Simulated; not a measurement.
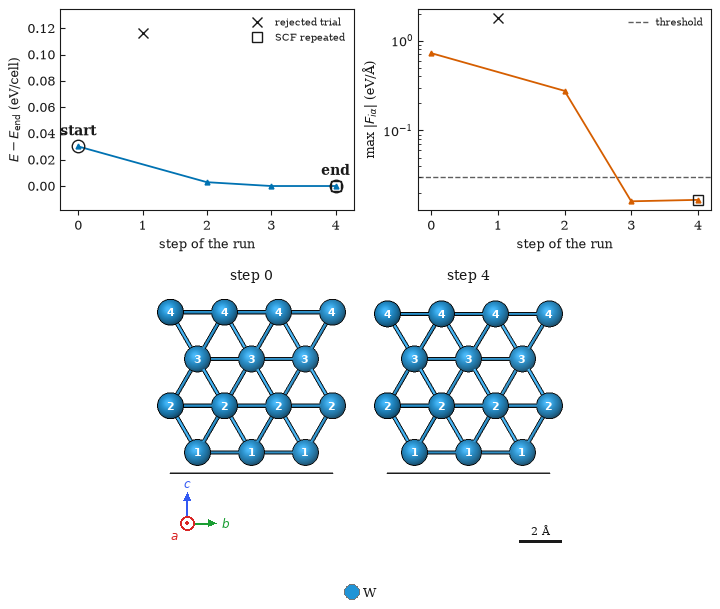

First and last geometry of a constrained relaxation of a slab of composition W (cut from the Im-3m phase), with the history of the run. Style: ball-and-stick. Shown: the 3 × 3 repeat of the cell, outlined in the plane, without the vacuum, along the a axis.

Case: clean slab, lower half held. The slab is the (1 1 0) face of W. 2 atoms are held fixed.

The calculation used an electronic-structure code, DFT PBEsol, scalar-relativistic, plane waves, PAW.

Input
```yaml
crystal:
  lattice:
    - [2.7317561375, 0.0, 0.0]
    - [-0.9105853792, 2.5755243858, 0.0]
    - [0.0, 0.0, 23.6914086385]
  atoms:
    - { symbol: W, position: [0.5, 0.5, 0.3587798484] }
    - { symbol: W, position: [0.0, 0.0, 0.4529266161] }
    - { symbol: W, position: [0.5, 0.5, 0.5470733839] }
    - { symbol: W, position: [0.0, 0.0, 0.6412201516] }
basis:
  ecutwfc: 420
kpoints:
  mp_grid: { grid: [11, 11, 1] }
hamiltonian:
  xc: pbesol
scf:
  occupations: { method: gaussian, width: 0.1 }
output:
  forces: true
  eigenvalues: true
  write_density: true
  write_potential: true
  elf: true
  volumetric_format: npy
relax:
  adjacent_minimum: "off"
  f_tol: 0.03
  max_steps: 70
  constraints: [{ sites: [0, 1] }]
efield:
  axis: 3
  dipole_correction: true
  ramp_width: 0.04
```

Command:
```bash
dft run input.yaml --threads 1 --pin off --max-ram 2560MiB --backend cpu --events-out ev --progress --plain --runs-dir out
```

Q: What do the curves and the structures tell?

A: It converged. W4 moves most: 0.080 Å along the normal (−c). The cell stays as it was. Near-neighbour distances that change, for instance: W3–W4 2.732 → 2.666 Å, W3–W4 (another image) 3.154 → 3.097 Å. Bond angles that change, for instance: W3–W4–W3 70.5° → 72.6°. The energy falls by 30.1 meV per cell of the calculation in 2 accepted moves (4 points after the start). The largest force component left free by the constraints goes from 0.72 to 0.017 eV/Å. The line search rejected the trial step at point 1 of the run, counted from 0. 1 step only repeated the SCF at the same geometry.

Cost: a run of the PBEsol relaxation behind this (4 atoms in its input) took 99 s of wall time on one thread of Arm Neoverse V2, with a peak memory of 0.44 GiB. The host was shared, and the program was a development build.
